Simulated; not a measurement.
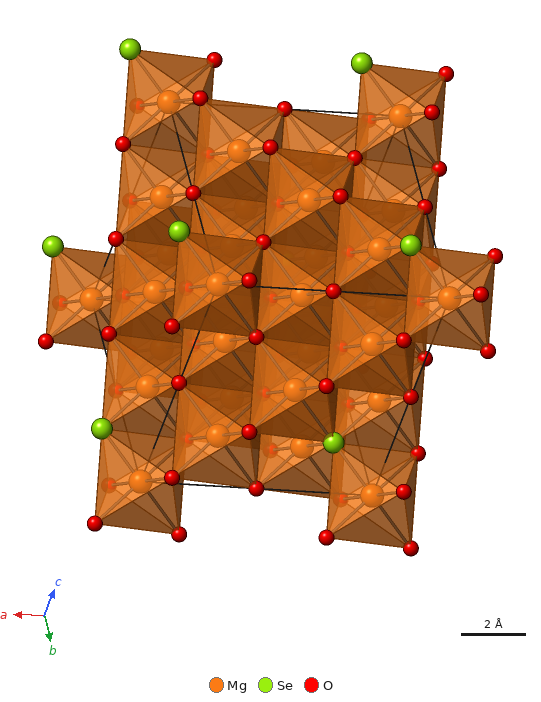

*The starting structure (polyhedral view of the cell of the calculation, seen at an oblique angle; polyhedra are completed across the faces of the cell).*

# Geometry relaxation, with input and output: Mg$_{16}$SeO$_{15}$ (part 1 of 2)

- system: Mg$_{16}$SeO$_{15}$ (defect cell, 32 atoms in the cell)
- method: DFT PBE, scalar-relativistic, plane waves, PAW, no spin polarisation

The structure derives from a Materials Project entry. It belongs to a series of runs on one base structure; here: Se_O, charge +0, atoms relaxed at the host's cell.

Input file
```yaml
crystal:
  lattice:
    - [4.2535896649, -4.2535896649, 4.2535896649]
    - [-4.2535896649, 4.2535896649, 4.2535896649]
    - [-4.2535896649, -4.2535896649, -4.2535896649]
  atoms:
    - { symbol: Mg, position: [0.25, 0.75, 0.0] }
    - { symbol: Mg, position: [0.5, 0.75, 0.75] }
    - { symbol: Mg, position: [0.75, 0.75, 0.5] }
    - { symbol: Mg, position: [0.0, 0.0, 1.0] }
    - { symbol: Mg, position: [0.25, 0.0, 0.75] }
    - { symbol: Mg, position: [0.0, 0.75, 0.25] }
    - { symbol: Mg, position: [0.75, 0.25, 0.0] }
    - { symbol: Mg, position: [0.5, 0.0, 0.5] }
    - { symbol: Mg, position: [0.75, 0.0, 0.25] }
    - { symbol: Mg, position: [0.0, 0.25, 0.75] }
    - { symbol: Mg, position: [0.5, 0.5, 0.0] }
    - { symbol: Mg, position: [0.25, 0.25, 0.5] }
    - { symbol: Mg, position: [0.75, 0.5, 0.75] }
    - { symbol: Mg, position: [0.5, 0.25, 0.25] }
    - { symbol: Mg, position: [0.0, 0.5, 0.5] }
    - { symbol: Mg, position: [0.25, 0.5, 0.25] }
    - { symbol: Se, position: [0.25, 0.0, 0.25] }
    - { symbol: O, position: [0.5, 0.0, 0.0] }
    - { symbol: O, position: [0.75, 0.0, 0.75] }
    - { symbol: O, position: [0.0, 0.25, 0.25] }
    - { symbol: O, position: [0.25, 0.25, 0.0] }
    - { symbol: O, position: [0.0, 0.0, 0.5] }
    - { symbol: O, position: [0.75, 0.5, 0.25] }
    - { symbol: O, position: [0.5, 0.25, 0.75] }
    - { symbol: O, position: [0.75, 0.25, 0.5] }
    - { symbol: O, position: [0.0, 0.5, 0.0] }
    - { symbol: O, position: [0.5, 0.75, 0.25] }
    - { symbol: O, position: [0.25, 0.5, 0.75] }
    - { symbol: O, position: [0.75, 0.75, 0.0] }
    - { symbol: O, position: [0.5, 0.5, 0.5] }
    - { symbol: O, position: [0.0, 0.75, 0.75] }
    - { symbol: O, position: [0.25, 0.75, 0.5] }
  host:
    lattice:
      - [0.0, 2.1267948325, 2.1267948325]
      - [2.1267948325, 0.0, 2.1267948325]
      - [2.1267948325, 2.1267948325, 0.0]
    atoms:
      - { symbol: Mg, position: [0.0, 0.0, 0.0] }
      - { symbol: O, position: [0.5, 0.5, 0.5] }
basis:
  ecutwfc: 420
  xc_grid: 2
kpoints:
  mp_grid: { grid: [2, 2, 2], shift: [0.5, 0.5, 0.5] }
hamiltonian:
  xc: pbe
scf:
  occupations: { method: gaussian, width: 0.02 }
output:
  forces: true
  stress: false
  eigenvalues: true
  charged_corrections: { defect_position: [0.25, 0.0, 0.25] }
  write_density: true
  write_potential: true
  elf: true
  volumetric_format: npy
relax:
  adjacent_minimum: "off"
  f_tol: 0.03
  max_steps: 40
```

Machine: 8 threads of Arm Neoverse V2, 24 GiB of memory available, shared host.

Launched with:
```bash
dft run input.yaml --threads 8 --pin off --max-ram 16384MiB --backend cpu --events-out ev --progress --plain --runs-dir out
```

Output
```
Engine: dft, aarch64-unknown-linux-gnu
Pseudopotentials: kind: paw
Pseudopotential: Mg, paw, valence charge 10, recommended cutoff 420 eV (normal), Mg.paw
Pseudopotential: Se, paw, valence charge 16, recommended cutoff 420 eV (normal), Se.paw
Pseudopotential: O, paw, valence charge 6, recommended cutoff 420 eV (normal), O.paw
Functional definition: PBE
  parameter kappa = 0.804
  parameter beta = 0.06672455060314922
  exchange = pbe_x(kappa = kappa, mu = beta*pi^2/3)
  correlation = pbe_c(beta = beta)
Crystal: 32 atoms, lattice volume = 307.841 Å³
Basis set: ecut = 420 eV, 6051 PW (Γ), exchange–correlation on 100×100×100 points (8 copies of the dense FFT grid, shifted against one another)
Bands: 165, of which v1, the nominal top of the filled ones, is band 133 counted from 1 (132 counted from 0)
Symmetry: 48 space group operations
Space group: Im-3m (ITA 229), of the structure as read, at distance tolerance 6.8e-5 Å
k-points: 2 of 8
Non-local potential: Mg, projectors of the file, l = 0: 3, l = 1: 2, l = 2: 1
Non-local potential: Se, projectors of the file, l = 0: 2, l = 1: 2, l = 2: 3, l = 3: 1
Non-local potential: O, projectors of the file, l = 0: 2, l = 1: 2, l = 2: 1
PAW form: soft (Blöchl's): semilocal exchange-correlation on the pseudo side does not see the compensation charge
PAW one-centre angular grid: Mg, 110 points (default); XC on 64 Gauss nodes
PAW one-centre angular grid: Se, 590 points (default); XC on 64 Gauss nodes
PAW one-centre angular grid: O, 110 points (default); XC on 64 Gauss nodes
Initial density: superposition of atomic densities (neutral atoms: chi_scale 0, normalization atom), corrected by the library's trained network
Initial wavefunctions: pseudopotential atomic-orbital guess
Functional: x = pbe(κ = 0.804, μ = 0.2195149727645171), c = pbe(β = 0.06672455060314922)
SCF iter   1: F=—  HF=-44799.972372 eV  |F-HF|=—  |Δ(HF+E_count)|=         —  Δρ=2.46e-3  dr2=4.66e-2  ethr=1.77e-3  ⟨swp⟩=6.0  Hψ=1417  notcnv=0  defer=3
preconditioner: auto → Resta (q_TF=auto, 2.663 Å⁻¹)  ε∞=3.4  [insulator: Δε(μ)=5.891 eV  Ē_g=15.447 eV  σ=0.020 eV  W_gap=1.00  n_scr=86 (ndim 8)  ℏωp=23.9 eV  f_vac=0.000  D(μ)=0.00/eV (n_scr^D=0)  ε∞_Penn≈3.4]
SCF iter   2: F=—  HF=-44799.961613 eV  |F-HF|=—  |Δ(HF+E_count)|=   1.08e-2  Δρ=1.30e-3  dr2=1.17e-2  ethr=1.75e-5  ⟨swp⟩=2.0  Hψ=622  notcnv=0  defer=55
SCF iter   3: F=—  HF=-44799.958043 eV  |F-HF|=—  |Δ(HF+E_count)|=   3.57e-3  Δρ=6.17e-4  dr2=1.54e-3  ethr=4.40e-6  ⟨swp⟩=2.0  Hψ=516  notcnv=0  defer=55
SCF iter   4: F=—  HF=-44799.957550 eV  |F-HF|=—  |Δ(HF+E_count)|=   4.92e-4  Δρ=2.21e-4  dr2=8.73e-5  ethr=5.78e-7  ⟨swp⟩=2.0  Hψ=515  notcnv=0  defer=55
iter 5 did not close the SCF: its close was put off for the readings that it lacked (scf_convergence_deferred on its scf_iter line)
SCF iter   5: F=-44799.957545 eV  HF=-44799.957553 eV  |F-HF|=7.96e-6  |Δ(HF+E_count)|=   2.38e-6  Δρ=7.02e-5  dr2=1.05e-5  ethr=3.28e-8  ⟨swp⟩=2.0  Hψ=508  notcnv=0  defer=55
SCF iter   6: F=-44799.957550 eV  HF=-44799.957550 eV  |F-HF|=1.42e-7  |Δ(HF+E_count)|=   2.65e-6  Δρ=1.56e-5  dr2=5.56e-7  ethr=3.95e-9  ⟨swp⟩=12.0  Hψ=2789  notcnv=0
SCF 1 converged in 6 iterations: F = -44799.957550 eV  dr2 = 5.56e-7
  greatest PAW one-centre occupation: 1.000 electrons in one spin orbital (limit 2), on the Mg atom at site 13 (counted from 0), in its partial waves of l = 0
relax step   1: F+E_penalty+E_count = -44799.95754996 eV  Δ(F+E_penalty+E_count) = +0.000e0 eV  max|allowed force component| = 5.253e0 eV/Å  Δτ_max = 0.0000 Å  (6 SCF iters, dr2 threshold 2.25e-5 eV, accepted)
Initial density: handed on by an earlier stage of this run
Initial wavefunctions: those handed on with the density
iter 1 solved again at ethr=1.39e-4 eV; its pass at ethr=3.10e-3 eV (dr2=3.70e-1 eV) is discarded
SCF iter   1: F=—  HF=-44802.730009 eV  |F-HF|=—  |Δ(HF+E_count)|=         —  Δρ=1.39e-2  dr2=3.70e-1  ethr=1.39e-4  ⟨swp⟩=1.5  Hψ=1119  notcnv=0  defer=46
preconditioner: auto → Resta (q_TF=auto, 2.663 Å⁻¹)  ε∞=3.4  [insulator: Δε(μ)=5.216 eV  Ē_g=15.451 eV  σ=0.020 eV  W_gap=1.00  n_scr=86 (ndim 8)  ℏωp=23.9 eV  f_vac=0.000  D(μ)=0.00/eV (n_scr^D=0)  ε∞_Penn≈3.4]
SCF iter   2: F=—  HF=-44802.671793 eV  |F-HF|=—  |Δ(HF+E_count)|=   5.82e-2  Δρ=7.02e-3  dr2=9.43e-2  ethr=1.39e-4  ⟨swp⟩=2.0  Hψ=384  notcnv=0  defer=46
SCF iter   3: F=—  HF=-44802.661165 eV  |F-HF|=—  |Δ(HF+E_count)|=   1.06e-2  Δρ=2.23e-3  dr2=1.23e-2  ethr=3.55e-5  ⟨swp⟩=2.0  Hψ=618  notcnv=0  defer=54
SCF iter   4: F=—  HF=-44802.658549 eV  |F-HF|=—  |Δ(HF+E_count)|=   2.62e-3  Δρ=4.35e-4  dr2=2.72e-4  ethr=4.62e-6  ⟨swp⟩=2.0  Hψ=520  notcnv=0  defer=54
SCF iter   5: F=—  HF=-44802.658649 eV  |F-HF|=—  |Δ(HF+E_count)|=   1.00e-4  Δρ=1.78e-4  dr2=6.33e-5  ethr=1.02e-7  ⟨swp⟩=2.0  Hψ=510  notcnv=0  defer=54
SCF iter   6: F=-44802.658632 eV  HF=-44802.658632 eV  |F-HF|=2.28e-7  |Δ(HF+E_count)|=   1.76e-5  Δρ=2.90e-5  dr2=2.13e-6  ethr=2.38e-8  ⟨swp⟩=15.5  Hψ=3027  notcnv=0
SCF 2 converged in 6 iterations: F = -44802.658632 eV  dr2 = 2.13e-6
relax step   2: F+E_penalty+E_count = -44802.65863205 eV  Δ(F+E_penalty+E_count) = -2.701e0 eV  max|allowed force component| = 1.370e0 eV/Å  Δτ_max = 0.1336 Å  (6 SCF iters, dr2 threshold 1.00e-4 eV, accepted)
SCF iter   1: F=—  HF=-44803.063281 eV  |F-HF|=—  |Δ(HF+E_count)|=         —  Δρ=6.57e-3  dr2=1.14e-1  ethr=4.75e-4  ⟨swp⟩=4.5  Hψ=655  notcnv=0  defer=51
preconditioner: auto → Resta (q_TF=auto, 2.663 Å⁻¹)  ε∞=3.4  [insulator: Δε(μ)=5.346 eV  Ē_g=15.463 eV  σ=0.020 eV  W_gap=1.00  n_scr=86 (ndim 8)  ℏωp=23.9 eV  f_vac=0.000  D(μ)=0.00/eV (n_scr^D=0)  ε∞_Penn≈3.4]
SCF iter   2: F=—  HF=-44803.043407 eV  |F-HF|=—  |Δ(HF+E_count)|=   1.99e-2  Δρ=3.16e-3  dr2=2.65e-2  ethr=4.28e-5  ⟨swp⟩=2.0  Hψ=413  notcnv=0  defer=51
SCF iter   3: F=—  HF=-44803.039331 eV  |F-HF|=—  |Δ(HF+E_count)|=   4.08e-3  Δρ=1.10e-3  dr2=3.37e-3  ethr=9.96e-6  ⟨swp⟩=2.0  Hψ=516  notcnv=0  defer=51
SCF iter   4: F=—  HF=-44803.038732 eV  |F-HF|=—  |Δ(HF+E_count)|=   5.99e-4  Δρ=2.19e-4  dr2=5.86e-5  ethr=1.27e-6  ⟨swp⟩=2.0  Hψ=516  notcnv=0  defer=51
SCF iter   5: F=-44803.038744 eV  HF=-44803.038755 eV  |F-HF|=1.15e-5  |Δ(HF+E_count)|=   2.29e-5  Δρ=9.34e-5  dr2=1.67e-5  ethr=2.20e-8  ⟨swp⟩=14.5  Hψ=3131  notcnv=0
SCF 3 converged in 5 iterations: F = -44803.038744 eV  dr2 = 1.67e-5
  greatest PAW one-centre occupation: 1.000 electrons in one spin orbital (limit 2), on the Mg atom at site 11 (counted from 0), in its partial waves of l = 0
relax step   3: F+E_penalty+E_count = -44803.03874373 eV  Δ(F+E_penalty+E_count) = -3.801e-1 eV  max|allowed force component| = 1.191e-1 eV/Å  Δτ_max = 0.0555 Å  (5 SCF iters, dr2 threshold 1.00e-4 eV, accepted)
SCF iter   1: F=—  HF=-44803.041993 eV  |F-HF|=—  |Δ(HF+E_count)|=         —  Δρ=6.34e-4  dr2=1.12e-3  ethr=3.91e-6  ⟨swp⟩=3.0  Hψ=547  notcnv=0  defer=51
preconditioner: auto → Resta (q_TF=auto, 2.663 Å⁻¹)  ε∞=3.4  [insulator: Δε(μ)=5.482 eV  Ē_g=15.450 eV  σ=0.020 eV  W_gap=1.00  n_scr=86 (ndim 8)  ℏωp=23.9 eV  f_vac=0.000  D(μ)=0.00/eV (n_scr^D=0)  ε∞_Penn≈3.4]
SCF iter   2: F=—  HF=-44803.041802 eV  |F-HF|=—  |Δ(HF+E_count)|=   1.91e-4  Δρ=3.00e-4  dr2=2.54e-4  ethr=4.22e-7  ⟨swp⟩=2.0  Hψ=441  notcnv=0  defer=51
SCF iter   3: F=—  HF=-44803.041760 eV  |F-HF|=—  |Δ(HF+E_count)|=   4.23e-5  Δρ=1.19e-4  dr2=4.06e-5  ethr=9.56e-8  ⟨swp⟩=2.0  Hψ=503  notcnv=0  defer=51
SCF iter   4: F=—  HF=-44803.041651 eV  |F-HF|=—  |Δ(HF+E_count)|=   1.08e-4  Δρ=2.32e-5  dr2=6.59e-7  ethr=1.53e-8  ⟨swp⟩=2.0  Hψ=503  notcnv=0  defer=51
SCF iter   5: F=—  HF=-44803.041651 eV  |F-HF|=—  |Δ(HF+E_count)|=   3.05e-7  Δρ=1.06e-5  dr2=2.18e-7  ethr=3.76e-11  ⟨swp⟩=13.0  Hψ=2294  notcnv=0
SCF iter   6: F=-44803.041651 eV  HF=-44803.041651 eV  |F-HF|=1.89e-9  |Δ(HF+E_count)|=   4.42e-8  Δρ=1.43e-6  dr2=4.41e-9  ethr=3.76e-11  ⟨swp⟩=7.0  Hψ=1764  notcnv=0
SCF 4 converged in 6 iterations: F = -44803.041651 eV  dr2 = 4.41e-9
relax step   4: F+E_penalty+E_count = -44803.04165141 eV  Δ(F+E_penalty+E_count) = -2.908e-3 eV  max|allowed force component| = 2.424e-3 eV/Å  Δτ_max = 0.0053 Å  (6 SCF iters, accepted)
```

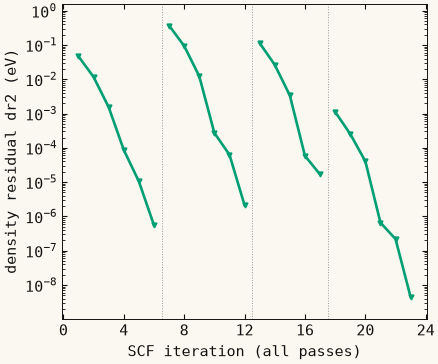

*Convergence of the self-consistent field: density residual dr2 against the SCF iteration. The dotted lines part the SCF passes of the relaxation: geometry steps, rejected trials and re-solves on a re-selected basis.*

The passes take 6, 6, 5 and 6 iterations.

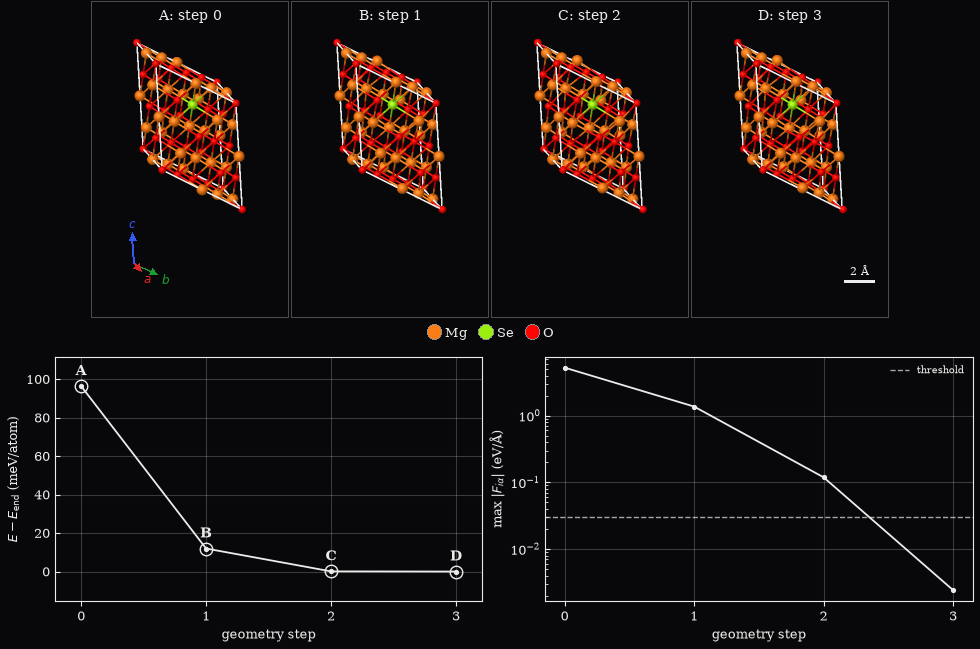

*Frames of the relaxation (ball-and-stick view of the cell of the calculation (origin shifted), seen slightly off an axis) above the curves, on which the letters mark them (the first geometry is step 0 here and step 1 in the log).*

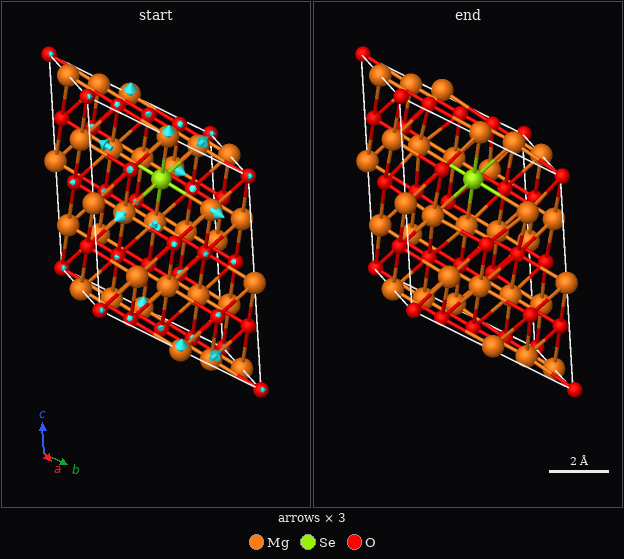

*Before (left) and after (right) the relaxation, at one scale (ball-and-stick view of the cell of the calculation (origin shifted), seen slightly off an axis). The teal arrows give the displacements, magnified 3 times.*

The largest moves, 0.19 Å, are those of Mg1, Mg4, Mg6, Mg8, Mg12 and Mg14. Largest moves by element: Mg 0.19 Å, O 0.06 Å. Se stays in place. The cell stays as it was. Among the contacts that change: Mg12–Se17 2.127 → 2.321 Å, Mg12–O28 2.127 → 1.932 Å, Mg12–O20 2.127 → 2.176 Å, Mg10–O21 2.127 → 2.083 Å. Among the angles that change: Mg1–O31–Mg4 90.0° → 97.9°, O18–Mg1–O26 180.0° → 172.1°, Mg1–O31–Mg15 90.0° → 84.8°. After 3 geometry steps the energy has fallen by 96.4 meV per atom. Largest force component: 5.3 eV/Å at the start, 0.0024 eV/Å at the end. (Atoms are counted from 1 in the order of the input.)

```
SCF converged after 6 iterations
Free energy (F): -44803.041651 eV
Harris-Foulkes:  -44803.041651 eV  (|F-HF|=1.89e-9)
Internal energy: -44803.041651 eV  (E = F + TS)
E sigma→0 (E₀):  -44803.041651 eV
Fermi energy:    11.732138 eV
--- Per-component energies (eV) ---
  E_band       = -4954.244931
  E_kinetic    = 4049.336546
  E_local      = -27431.191324  (includes V_loc(G=0)·N_el)
  E_nonlocal   = 1638.754118
  E_hartree    = 9847.869738
  E_xc         = -1720.932637
  E_vxc        = -2170.682186  (∫ρ·V_xc dr)
  E_paw        = -8949.104540  (= ΣΔE_a)
  E_vpaw       = -736.235681  (= ΣTr[D̂ρ^β])
  E_aug_tail   = 0.036867  (compensation charges beyond the density's cutoff)
  E_ewald      = -22237.810420
  E_smearing   = -0.000000  (= −TS)
  E_closure    = 0.000000  (closes the sum)
  Σ components = -44803.041651   (vs F -44803.041651, Δ=0.00e0)
--- Forces (eV/Å), atoms counted from 1 ---
  atom   1  Mg    -0.00242396    -0.00000000    -0.00000000
  atom   2  Mg     0.00000000     0.00000000     0.00000000
  atom   3  Mg     0.00000000    -0.00000000     0.00000000
  atom   4  Mg     0.00000000    -0.00242396     0.00000000
  atom   5  Mg    -0.00000000     0.00000000     0.00000000
  atom   6  Mg     0.00000000     0.00000000     0.00242396
  atom   7  Mg     0.00000000     0.00000000    -0.00000000
  atom   8  Mg    -0.00000000     0.00242396     0.00000000
  atom   9  Mg    -0.00000000    -0.00000000    -0.00000000
  atom  10  Mg    -0.00000000     0.00000000    -0.00000000
  atom  11  Mg     0.00000000    -0.00000000     0.00000000
  atom  12  Mg     0.00242396     0.00000000     0.00000000
  atom  13  Mg    -0.00000000     0.00000000     0.00000000
  atom  14  Mg    -0.00000000    -0.00000000    -0.00242396
  atom  15  Mg    -0.00000000     0.00000000     0.00000000
  atom  16  Mg    -0.00000000     0.00000000     0.00000000
  atom  17  Se    -0.00000000     0.00000000    -0.00000000
  atom  18  O      0.00066913    -0.00000000     0.00066913
  atom  19  O     -0.00000000    -0.00000000     0.00000000
  atom  20  O     -0.00066913     0.00066913     0.00000000
  atom  21  O      0.00000000     0.00066913     0.00066913
  atom  22  O     -0.00066913     0.00000000    -0.00066913
  atom  23  O     -0.00000000     0.00000000     0.00000000
  atom  24  O     -0.00066913    -0.00066913     0.00000000
  atom  25  O      0.00000000    -0.00066913     0.00066913
  atom  26  O      0.00066913     0.00000000    -0.00066913
  atom  27  O      0.00066913    -0.00066913    -0.00000000
  atom  28  O     -0.00000000     0.00000000     0.00000000
  atom  29  O     -0.00000000     0.00066913    -0.00066913
  atom  30  O     -0.00066913    -0.00000000     0.00066913
  atom  31  O      0.00066913     0.00066913     0.00000000
  atom  32  O      0.00000000    -0.00066913    -0.00066913
  max |Σ_I F_I| component: 1.19e-18 eV/Å
--- Band table (eV) ---
```

The PBE relaxation behind this (32 atoms in its input) needed 6.5 s of wall time on 8 threads of Arm Neoverse V2. The machine was shared, so the time is rough. The program was a development build.
